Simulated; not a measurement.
# Run report: W$_{8}$Te$_{17}$, geometry relaxation (part 1 of 4)

The run: geometry relaxation of W$_{8}$Te$_{17}$ (defect cell, 25 atoms in the cell). Method and program: DFT PBE+D3(BJ), scalar-relativistic, plane waves, PAW, no spin polarisation.

The structure derives from a Materials Project entry. It belongs to a series of runs on one base structure; here: Te interstitial, charge +0, atoms relaxed at the host's cell. Figures and captions count atoms from 1; the log counts them from 0 in places.

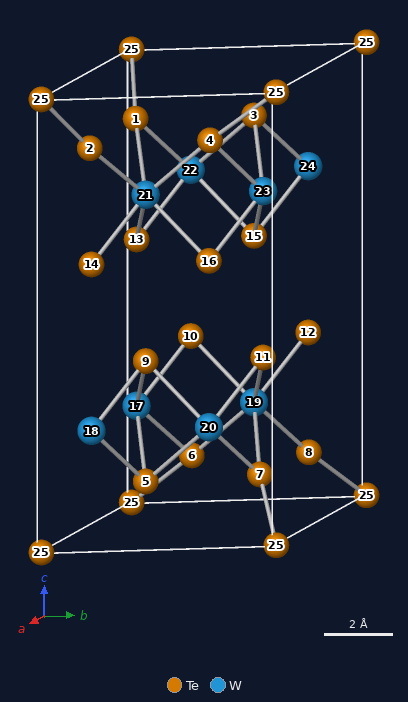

Figure 1. The starting structure (ball-and-stick view of the cell of the calculation, seen slightly off an axis; atoms are numbered from 1 in the order of the input). An atom can appear more than once, as a periodic image. Near neighbours in the periodic cell (some may lie outside the picture): Te has 1 Te at 2.48 to 2.67 Å and 3 W at 2.52 to 2.77 Å; Te has 3 W at 2.72 Å; W has 6 Te at 2.52 to 2.77 Å; Te has 6 Te at 2.48 to 2.67 Å.

**Key numbers**

| quantity | value |
| --- | --- |
| outcome | converged |
| electrons treated | 384 |
| free energy | −201747.4779 eV |
| Fermi energy | 14.769 eV |
| gap on the k-point mesh | none (metallic) |
| final volume | 583.15 Å³ |
| largest force (length of the vector) at the end | 0.014 eV/Å |
| hardware | 4 threads of Intel Xeon (Sapphire Rapids), 192 GiB of memory available, shared host |
| wall time | 25 min (CPU time 1.6 h) |
| peak memory | 3 GiB |

**Remarks**

Spin–orbit coupling is left out, which matters for W.

**Input**
```yaml
crystal:
  lattice:
    - [3.499898408, -6.062001864, 0.0]
    - [3.499898408, 6.062001864, 0.0]
    - [0.0, 0.0, 13.7428122787]
  atoms:
    - { symbol: Te, position: [0.3261482475, 0.159684804, 0.8830926262] }
    - { symbol: Te, position: [0.8420330921, 0.1626205319, 0.874701251] }
    - { symbol: Te, position: [0.3333333333, 0.6666666667, 0.8828370351] }
    - { symbol: Te, position: [0.8211886962, 0.6667187883, 0.8819550367] }
    - { symbol: Te, position: [0.6666666667, 0.3333333333, 0.1171629649] }
    - { symbol: Te, position: [0.1548401744, 0.3332959405, 0.1182162744] }
    - { symbol: Te, position: [0.6841746737, 0.8260947888, 0.1268124358] }
    - { symbol: Te, position: [0.1565850678, 0.8324759766, 0.1173087162] }
    - { symbol: Te, position: [0.6666666667, 0.3333333333, 0.3828370351] }
    - { symbol: Te, position: [0.1666666667, 0.3333333333, 0.3828370351] }
    - { symbol: Te, position: [0.6666666667, 0.8333333333, 0.3828370351] }
    - { symbol: Te, position: [0.1666666667, 0.8333333333, 0.3828370351] }
    - { symbol: Te, position: [0.3333333333, 0.1666666667, 0.6171629649] }
    - { symbol: Te, position: [0.8333333333, 0.1666666667, 0.6171629649] }
    - { symbol: Te, position: [0.3333333333, 0.6666666667, 0.6171629649] }
    - { symbol: Te, position: [0.8333333333, 0.6666666667, 0.6171629649] }
    - { symbol: W, position: [0.3333333333, 0.1666666667, 0.25] }
    - { symbol: W, position: [0.8333333333, 0.1666666667, 0.25] }
    - { symbol: W, position: [0.3333333333, 0.6666666667, 0.25] }
    - { symbol: W, position: [0.8333333333, 0.6666666667, 0.25] }
    - { symbol: W, position: [0.6666666667, 0.3333333333, 0.75] }
    - { symbol: W, position: [0.1666666667, 0.3333333333, 0.75] }
    - { symbol: W, position: [0.6666666667, 0.8333333333, 0.75] }
    - { symbol: W, position: [0.1666666667, 0.8333333333, 0.75] }
    - { symbol: Te, position: [-0.0169266481, 0.0111021423, 0.0004184468] }
  host:
    lattice:
      - [3.499898408, 0.0, 0.0]
      - [-1.749949204, 3.031000932, 0.0]
      - [0.0, 0.0, 13.7428122787]
    atoms:
      - { symbol: Te, position: [0.3333333333, 0.6666666667, 0.8828370351] }
      - { symbol: Te, position: [0.6666666667, 0.3333333333, 0.1171629649] }
      - { symbol: Te, position: [0.6666666667, 0.3333333333, 0.3828370351] }
      - { symbol: Te, position: [0.3333333333, 0.6666666667, 0.6171629649] }
      - { symbol: W, position: [0.3333333333, 0.6666666667, 0.25] }
      - { symbol: W, position: [0.6666666667, 0.3333333333, 0.75] }
basis:
  ecutwfc: 420
  xc_grid: 2
kpoints:
  mp_grid: { grid: [3, 3, 2], shift: [0.0, 0.0, 0.5] }
hamiltonian:
  xc: pbe
  dispersion: d3bj
scf:
  occupations: { method: gaussian, width: 0.01 }
output:
  forces: true
  stress: false
  eigenvalues: true
  charged_corrections:
    defect_position: [0.0, 0.0, 0.0]
    epsilon: [[20.4108, 0.0, 0.0], [0.0, 20.4108, 0.0], [0.0, 0.0, 11.9836]]
  write_density: true
  write_potential: true
  elf: true
  volumetric_format: npy
relax:
  adjacent_minimum: "off"
  f_tol: 0.025
  max_steps: 45
```

Launch command:
```bash
dft run input.yaml --threads 4 --pin off --max-ram 10240MiB --backend cpu --events-out ev --progress --plain --runs-dir out
```

**The program's output**
```
Engine: dft, x86_64-unknown-linux-gnu
Pseudopotentials: kind: paw
Pseudopotential: Te, paw, valence charge 16, recommended cutoff 420 eV (normal), Te.paw
Pseudopotential: W, paw, valence charge 14, recommended cutoff 420 eV (normal), W.paw
Functional definition: PBE
  parameter kappa = 0.804
  parameter beta = 0.06672455060314922
  exchange = pbe_x(kappa = kappa, mu = beta*pi^2/3)
  correlation = pbe_c(beta = beta)
Crystal: 25 atoms, lattice volume = 583.146 Å³
Basis set: ecut = 420 eV, 11415 PW (Γ), exchange–correlation on 96×96×192 points (8 copies of the dense FFT grid, shifted against one another)
Bands: 231, of which v1, the nominal top of the filled ones, is band 192 counted from 1 (191 counted from 0)
Symmetry: 1 space group operations
Space group: P1 (ITA 1), of the structure as read, at distance tolerance 8.4e-5 Å
k-points: 9 of 18 (time reversal used)
Non-local potential: Te, projectors of the file, l = 0: 2, l = 1: 2, l = 2: 2, l = 3: 2
Non-local potential: W, projectors of the file, l = 0: 3, l = 1: 2, l = 2: 2, l = 3: 1
PAW form: soft (Blöchl's): semilocal exchange-correlation on the pseudo side does not see the compensation charge
PAW one-centre angular grid: Te, 590 points (default); XC on 64 Gauss nodes
PAW one-centre angular grid: W, 590 points (default); XC on 64 Gauss nodes
Initial density: superposition of atomic densities (neutral atoms: chi_scale 0, normalization atom), corrected by the library's trained network
Initial wavefunctions: pseudopotential atomic-orbital guess
Functional: x = pbe(κ = 0.804, μ = 0.2195149727645171), c = pbe(β = 0.06672455060314922)
SCF iter   1: F=—  HF=-201743.043244 eV  |F-HF|=—  |Δ(HF+E_count)|=         —  Δρ=6.42e-3  dr2=3.84e-1  ethr=1.77e-3  ⟨swp⟩=6.0  Hψ=8807  notcnv=0  defer=34
preconditioner: auto → Resta (q_TF=auto, 2.545 Å⁻¹)  ε∞=6.6  [insulator: Δε(μ)=0.100 eV  Ē_g=7.924 eV  σ=0.010 eV  W_gap=1.00  n_scr=160 (ndim 8)  ℏωp=18.8 eV  f_vac=0.013  D(μ)=0.00/eV (n_scr^D=0)  ε∞_Penn≈6.6]
SCF iter   2: F=—  HF=-201743.029713 eV  |F-HF|=—  |Δ(HF+E_count)|=   1.35e-2  Δρ=4.00e-3  dr2=1.65e-1  ethr=1.00e-4  ⟨swp⟩=2.8  Hψ=2609  notcnv=0  defer=309
SCF iter   3: F=—  HF=-201743.022686 eV  |F-HF|=—  |Δ(HF+E_count)|=   7.03e-3  Δρ=2.31e-3  dr2=4.14e-2  ethr=4.29e-5  ⟨swp⟩=3.6  Hψ=2375  notcnv=0  defer=309
SCF iter   4: F=—  HF=-201743.024075 eV  |F-HF|=—  |Δ(HF+E_count)|=   1.39e-3  Δρ=1.08e-3  dr2=1.04e-2  ethr=1.08e-5  ⟨swp⟩=2.8  Hψ=2347  notcnv=0  defer=309
SCF iter   5: F=—  HF=-201743.024989 eV  |F-HF|=—  |Δ(HF+E_count)|=   9.13e-4  Δρ=3.33e-4  dr2=7.26e-4  ethr=2.72e-6  ⟨swp⟩=2.0  Hψ=2649  notcnv=0  defer=309
SCF iter   6: F=—  HF=-201743.025249 eV  |F-HF|=—  |Δ(HF+E_count)|=   2.61e-4  Δρ=1.60e-4  dr2=4.47e-4  ethr=1.89e-7  ⟨swp⟩=2.0  Hψ=2445  notcnv=0  defer=309
SCF iter   7: F=—  HF=-201743.025261 eV  |F-HF|=—  |Δ(HF+E_count)|=   1.17e-5  Δρ=5.89e-5  dr2=3.72e-5  ethr=1.16e-7  ⟨swp⟩=2.0  Hψ=2211  notcnv=0  defer=309
SCF iter   8: F=—  HF=-201743.025281 eV  |F-HF|=—  |Δ(HF+E_count)|=   2.03e-5  Δρ=4.17e-5  dr2=3.36e-5  ethr=4.07e-9  ⟨swp⟩=18.0  Hψ=21554  notcnv=0
SCF iter   9: F=-201743.025282 eV  HF=-201743.025282 eV  |F-HF|=2.52e-7  |Δ(HF+E_count)|=   4.16e-7  Δρ=1.69e-5  dr2=2.60e-6  ethr=4.07e-9  ⟨swp⟩=10.3  Hψ=15261  notcnv=0
SCF 1 converged in 9 iterations: F = -201743.025282 eV  dr2 = 2.60e-6
  greatest PAW one-centre occupation: 0.999 electrons in one spin orbital (limit 2), on the W atom at site 16 (counted from 0), in its partial waves of l = 0
relax step   1: F+E_penalty+E_count = -201743.02528213 eV  Δ(F+E_penalty+E_count) = +0.000e0 eV  max|allowed force component| = 5.272e0 eV/Å  Δτ_max = 0.0000 Å  (9 SCF iters, dr2 threshold 1.56e-5 eV, accepted)
Initial density: handed on by an earlier stage of this run
Initial wavefunctions: those handed on with the density
iter 1 solved again at ethr=2.09e-4 eV; its pass at ethr=3.10e-3 eV (dr2=8.04e-1 eV) is discarded
SCF iter   1: F=—  HF=-201745.932660 eV  |F-HF|=—  |Δ(HF+E_count)|=         —  Δρ=7.43e-3  dr2=8.10e-1  ethr=2.09e-4  ⟨swp⟩=2.0  Hψ=7071  notcnv=0  defer=308
preconditioner: auto → Kerker (q_TF=auto, 2.545 Å⁻¹)  [metal: Δε(μ)=0.001 eV  Ē_g=7.909 eV  σ=0.010 eV  W_gap=0.04  n_scr=160 (ndim 8)  ℏωp=18.8 eV  f_vac=0.009  D(μ)=25.04/eV (n_scr^D=222)]
SCF iter   2: F=—  HF=-201745.874115 eV  |F-HF|=—  |Δ(HF+E_count)|=   5.85e-2  Δρ=4.35e-3  dr2=3.18e-1  ethr=2.09e-4  ⟨swp⟩=2.0  Hψ=1876  notcnv=0  defer=308
SCF iter   3: F=—  HF=-201745.841244 eV  |F-HF|=—  |Δ(HF+E_count)|=   3.29e-2  Δρ=1.00e-3  dr2=1.41e-2  ethr=8.29e-5  ⟨swp⟩=3.2  Hψ=2371  notcnv=0  defer=308
SCF iter   4: F=—  HF=-201745.840650 eV  |F-HF|=—  |Δ(HF+E_count)|=   5.94e-4  Δρ=5.09e-4  dr2=7.10e-3  ethr=3.66e-6  ⟨swp⟩=2.0  Hψ=2830  notcnv=0  defer=310
SCF iter   5: F=—  HF=-201745.840229 eV  |F-HF|=—  |Δ(HF+E_count)|=   4.21e-4  Δρ=1.85e-4  dr2=1.59e-3  ethr=1.85e-6  ⟨swp⟩=2.0  Hψ=1808  notcnv=0  defer=310
SCF iter   6: F=—  HF=-201745.840145 eV  |F-HF|=—  |Δ(HF+E_count)|=   8.39e-5  Δρ=5.55e-5  dr2=1.62e-4  ethr=4.13e-7  ⟨swp⟩=2.0  Hψ=2109  notcnv=0  defer=310
SCF iter   7: F=-201745.840113 eV  HF=-201745.840137 eV  |F-HF|=2.37e-5  |Δ(HF+E_count)|=   8.55e-6  Δρ=2.65e-5  dr2=2.88e-5  ethr=2.60e-8  ⟨swp⟩=17.3  Hψ=17681  notcnv=0
SCF 2 converged in 7 iterations: F = -201745.840113 eV  dr2 = 2.88e-5
relax step   2: F+E_penalty+E_count = -201745.84011283 eV  Δ(F+E_penalty+E_count) = -2.815e0 eV  max|allowed force component| = 2.153e0 eV/Å  Δτ_max = 0.1949 Å  (7 SCF iters, dr2 threshold 1.00e-4 eV, accepted)
[... from here on the SCF iterations and repeated set-up lines of each step are left out, up to the last step ...]
SCF 3 converged in 10 iterations: F = -201746.964686 eV  dr2 = 5.12e-5
relax step   3: F+E_penalty+E_count = -201746.96468647 eV  Δ(F+E_penalty+E_count) = -1.125e0 eV  max|allowed force component| = 1.656e0 eV/Å  Δτ_max = 0.2000 Å  (10 SCF iters, dr2 threshold 1.00e-4 eV, accepted)
SCF 4 converged in 10 iterations: F = -201747.453856 eV  dr2 = 3.67e-5
relax step   4: F+E_penalty+E_count = -201747.45385574 eV  Δ(F+E_penalty+E_count) = -4.892e-1 eV  max|allowed force component| = 2.075e-1 eV/Å  Δτ_max = 0.1723 Å  (10 SCF iters, dr2 threshold 1.00e-4 eV, accepted)
SCF 5 converged in 7 iterations: F = -201747.469639 eV  dr2 = 2.57e-6
relax step   5: F+E_penalty+E_count = -201747.46963881 eV  Δ(F+E_penalty+E_count) = -1.578e-2 eV  max|allowed force component| = 9.777e-2 eV/Å  Δτ_max = 0.0503 Å  (7 SCF iters, dr2 threshold 2.69e-6 eV, accepted)
SCF 6 converged in 18 iterations: F = -201747.452629 eV  dr2 = 8.54e-8
relax step   6: F+E_penalty+E_count = -201747.45262940 eV  Δ(F+E_penalty+E_count) = +1.701e-2 eV  max|allowed force component| = 1.919e-1 eV/Å  Δτ_max = 0.0876 Å  (18 SCF iters, rejected (line search))
SCF 7 converged in 10 iterations: F = -201747.465205 eV  dr2 = 5.54e-8
relax step   7: F+E_penalty+E_count = -201747.46520547 eV  Δ(F+E_penalty+E_count) = +4.433e-3 eV  max|allowed force component| = 1.610e-1 eV/Å  Δτ_max = 0.0351 Å  (10 SCF iters, rejected (line search))
SCF 8 converged in 9 iterations: F = -201747.473270 eV  dr2 = 3.85e-8
relax step   8: F+E_penalty+E_count = -201747.47326973 eV  Δ(F+E_penalty+E_count) = -3.631e-3 eV  max|allowed force component| = 1.046e-2 eV/Å  Δτ_max = 0.0167 Å  (9 SCF iters, accepted)
SCF 9 converged in 7 iterations: F = -201747.473411 eV  dr2 = 6.30e-8
relax step   9: F+E_penalty+E_count = -201747.47341091 eV  Δ(F+E_penalty+E_count) = -1.412e-4 eV  max|allowed force component| = 9.487e-3 eV/Å  Δτ_max = 0.0077 Å  (7 SCF iters, accepted)
SCF 10 converged in 7 iterations: F = -201747.473489 eV  dr2 = 2.32e-8
relax step  10: F+E_penalty+E_count = -201747.47348850 eV  Δ(F+E_penalty+E_count) = -7.759e-5 eV  max|allowed force component| = 8.980e-3 eV/Å  Δτ_max = 0.0033 Å  (7 SCF iters, accepted)
SCF 11 converged in 6 iterations: F = -201747.473522 eV  dr2 = 1.93e-8
relax step  11: F+E_penalty+E_count = -201747.47352249 eV  Δ(F+E_penalty+E_count) = -3.399e-5 eV  max|allowed force component| = 5.948e-3 eV/Å  Δτ_max = 0.0015 Å  (6 SCF iters, accepted)
SCF 12 converged in 6 iterations: F = -201747.473561 eV  dr2 = 1.29e-8
relax step  12: F+E_penalty+E_count = -201747.47356096 eV  Δ(F+E_penalty+E_count) = -3.846e-5 eV  max|allowed force component| = 6.084e-3 eV/Å  Δτ_max = 0.0018 Å  (6 SCF iters, accepted)
SCF 13 converged in 14 iterations: F = -201747.474326 eV  dr2 = 8.61e-8
relax step  13: F+E_penalty+E_count = -201747.47432593 eV  Δ(F+E_penalty+E_count) = -7.650e-4 eV  max|allowed force component| = 6.763e-2 eV/Å  Δτ_max = 0.0331 Å  (14 SCF iters, accepted)
SCF 14 converged in 11 iterations: F = -201747.320614 eV  dr2 = 4.08e-6
relax step  14: F+E_penalty+E_count = -201747.32061421 eV  Δ(F+E_penalty+E_count) = +1.537e-1 eV  max|allowed force component| = 3.955e-1 eV/Å  Δτ_max = 0.1950 Å  (11 SCF iters, dr2 threshold 4.57e-6 eV, rejected (line search))
SCF 15 converged in 21 iterations: F = -201747.476598 eV  dr2 = 7.70e-8
relax step  15: F+E_penalty+E_count = -201747.47659838 eV  Δ(F+E_penalty+E_count) = -2.272e-3 eV  max|allowed force component| = 4.001e-2 eV/Å  Δτ_max = 0.0455 Å  (21 SCF iters, accepted)
SCF 16 converged in 16 iterations: F = -201747.473559 eV  dr2 = 6.27e-8
relax step  16: F+E_penalty+E_count = -201747.47355948 eV  Δ(F+E_penalty+E_count) = +3.039e-3 eV  max|allowed force component| = 2.672e-1 eV/Å  Δτ_max = 0.0348 Å  (16 SCF iters, rejected (line search))
SCF iter   1: F=—  HF=-201747.477593 eV  |F-HF|=—  |Δ(HF+E_count)|=         —  Δρ=5.90e-4  dr2=1.57e-3  ethr=5.38e-6  ⟨swp⟩=4.0  Hψ=4333  notcnv=0  defer=293
preconditioner: auto → LDOS  [insulator: Δε(μ)=0.123 eV  Ē_g=7.880 eV  σ=0.010 eV  W_gap=0.51  n_scr=160 (ndim 8)  ℏωp=18.8 eV  f_vac=0.025  D(μ)=26.96/eV (n_scr^D=246)  ε∞_Penn≈6.7  β→1.0]
SCF iter   2: F=—  HF=-201747.477552 eV  |F-HF|=—  |Δ(HF+E_count)|=   4.09e-5  Δρ=2.78e-4  dr2=9.02e-4  ethr=4.10e-7  ⟨swp⟩=2.0  Hψ=4049  notcnv=0  defer=293
SCF iter   3: F=—  HF=-201747.477466 eV  |F-HF|=—  |Δ(HF+E_count)|=   8.68e-5  Δρ=1.80e-4  dr2=5.61e-4  ethr=2.35e-7  ⟨swp⟩=2.0  Hψ=3450  notcnv=0  defer=293
SCF iter   4: F=—  HF=-201747.477417 eV  |F-HF|=—  |Δ(HF+E_count)|=   4.85e-5  Δρ=9.69e-5  dr2=1.17e-4  ethr=1.46e-7  ⟨swp⟩=2.0  Hψ=2205  notcnv=0  defer=293
SCF iter   5: F=—  HF=-201747.477398 eV  |F-HF|=—  |Δ(HF+E_count)|=   1.88e-5  Δρ=6.62e-5  dr2=6.21e-5  ethr=3.05e-8  ⟨swp⟩=2.0  Hψ=2507  notcnv=0  defer=293
SCF iter   6: F=—  HF=-201747.477931 eV  |F-HF|=—  |Δ(HF+E_count)|=   5.33e-4  Δρ=4.68e-5  dr2=3.92e-5  ethr=1.62e-8  ⟨swp⟩=2.2  Hψ=2314  notcnv=0  defer=293
SCF iter   7: F=—  HF=-201747.477927 eV  |F-HF|=—  |Δ(HF+E_count)|=   4.22e-6  Δρ=2.74e-5  dr2=1.65e-5  ethr=1.02e-8  ⟨swp⟩=2.0  Hψ=2317  notcnv=0  defer=293
SCF iter   8: F=—  HF=-201747.477926 eV  |F-HF|=—  |Δ(HF+E_count)|=   9.26e-7  Δρ=2.15e-5  dr2=1.02e-5  ethr=4.29e-9  ⟨swp⟩=2.0  Hψ=1803  notcnv=0  defer=293
SCF iter   9: F=—  HF=-201747.477925 eV  |F-HF|=—  |Δ(HF+E_count)|=   5.67e-7  Δρ=1.75e-5  dr2=6.28e-6  ethr=2.66e-9  ⟨swp⟩=2.0  Hψ=1804  notcnv=0  defer=293
SCF iter  10: F=—  HF=-201747.477925 eV  |F-HF|=—  |Δ(HF+E_count)|=   4.98e-7  Δρ=1.45e-5  dr2=3.64e-6  ethr=1.63e-9  ⟨swp⟩=2.0  Hψ=1988  notcnv=0  defer=293
SCF iter  11: F=—  HF=-201747.477924 eV  |F-HF|=—  |Δ(HF+E_count)|=   2.70e-7  Δρ=1.18e-5  dr2=2.14e-6  ethr=9.49e-10  ⟨swp⟩=2.0  Hψ=2177  notcnv=0  defer=293
SCF iter  12: F=—  HF=-201747.477924 eV  |F-HF|=—  |Δ(HF+E_count)|=   1.33e-7  Δρ=7.54e-6  dr2=8.40e-7  ethr=5.58e-10  ⟨swp⟩=2.0  Hψ=2257  notcnv=0  defer=293
SCF iter  13: F=—  HF=-201747.477924 eV  |F-HF|=—  |Δ(HF+E_count)|=   5.70e-8  Δρ=4.98e-6  dr2=3.91e-7  ethr=2.19e-10  ⟨swp⟩=2.0  Hψ=2239  notcnv=0  defer=293
SCF iter  14: F=—  HF=-201747.477924 eV  |F-HF|=—  |Δ(HF+E_count)|=   1.02e-8  Δρ=3.56e-6  dr2=2.58e-7  ethr=1.02e-10  ⟨swp⟩=2.0  Hψ=2024  notcnv=0  defer=293
SCF iter  15: F=—  HF=-201747.477924 eV  |F-HF|=—  |Δ(HF+E_count)|=   1.27e-8  Δρ=2.71e-6  dr2=1.58e-7  ethr=6.71e-11  ⟨swp⟩=2.0  Hψ=2334  notcnv=0  defer=293
SCF iter  16: F=-201747.477924 eV  HF=-201747.477924 eV  |F-HF|=6.04e-8  |Δ(HF+E_count)|=   1.85e-8  Δρ=1.88e-6  dr2=7.34e-8  ethr=2.60e-11  ⟨swp⟩=15.1  Hψ=14373  notcnv=0
SCF 17 converged in 16 iterations: F = -201747.477924 eV  dr2 = 7.34e-8
relax step  17: F+E_penalty+E_count = -201747.47792397 eV  Δ(F+E_penalty+E_count) = -1.326e-3 eV  max|allowed force component| = 1.011e-2 eV/Å  Δτ_max = 0.0174 Å  (16 SCF iters, accepted)
```

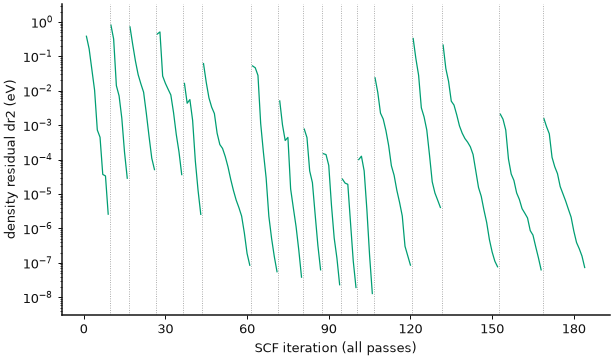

Figure 2. Convergence of the self-consistent field: density residual dr2 against the SCF iteration. The dotted lines part the SCF passes of the relaxation: geometry steps, rejected trials and re-solves on a re-selected basis. The 17 passes take 6 to 21 iterations each, 184 in all.

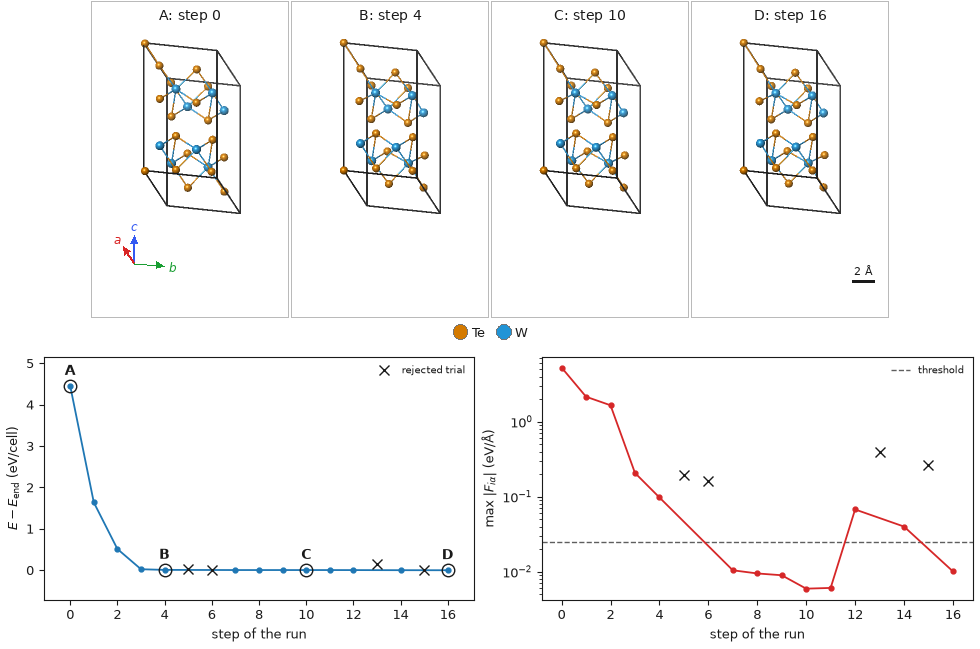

Figure 3. Frames of the relaxation (ball-and-stick view of the cell of the calculation, seen at an oblique angle) above the curves, on which the letters mark them (the first geometry is step 0 here and step 1 in the log).
